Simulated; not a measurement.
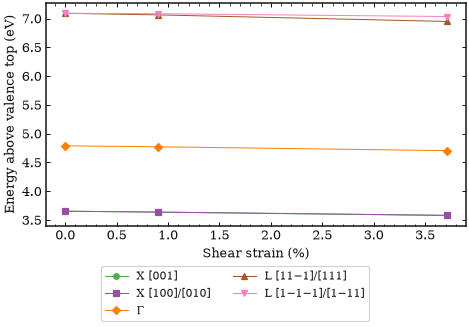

Lowest conduction level at each named k point, counted from the valence-band top at Γ.

System: rocksalt CaO, space group Fm-3m (No. 225), 2 atoms in the primitive cell, relaxed with r2SCAN; unstrained, cubic a = 4.795 Å. The cell is sheared in the xy plane (engineering strain); symmetry fixes the atoms. Points keep the names of the unstrained cell; those that the strain makes unlike carry their directions on the cubic axes x, y, z. Method: PBE, built-in PAW set, no spin polarisation, no spin-orbit coupling, 10×10×10 k mesh, 420 eV cutoff.

**How does the strain split the L points of the conduction band?**

Unstrained, the L points are equivalent. At +3.71 % the lowest conduction level is 6.95 eV at L [11−1]/[111] and 7.04 eV at L [1−1−1]/[1−11] above the valence top, a splitting of 0.09 eV, or 23 meV for each 1 % of strain on average.

The values:
```csv
strain,X [001] (eV),X [100]/[010] (eV),Γ (eV),L [11−1]/[111] (eV),L [1−1−1]/[1−11] (eV)
0 %,3.65,3.65,4.79,7.09,7.09
+0.9 %,3.64,3.64,4.77,7.06,7.08
+3.71 %,3.58,3.58,4.71,6.95,7.04
```

The strain splits the threefold valence top at Γ, and levels count from its highest part. LDA, GGA and most meta-GGA functionals understate gaps. The usual form of CaO is rocksalt.

Cost: 3 timed runs behind this (PBE single point; inputs of 2 atoms) took 0.86 to 1.2 s of wall time each, on 4 threads of Arm Neoverse V1 or Intel Xeon Platinum 8488C (Sapphire Rapids). Launch command: `dft run input.yaml --threads 4 --pin off --max-ram 5529MiB --backend cpu --events-out ev --progress --plain --runs-dir out`. The hosts were shared with other jobs. The program was a development build.
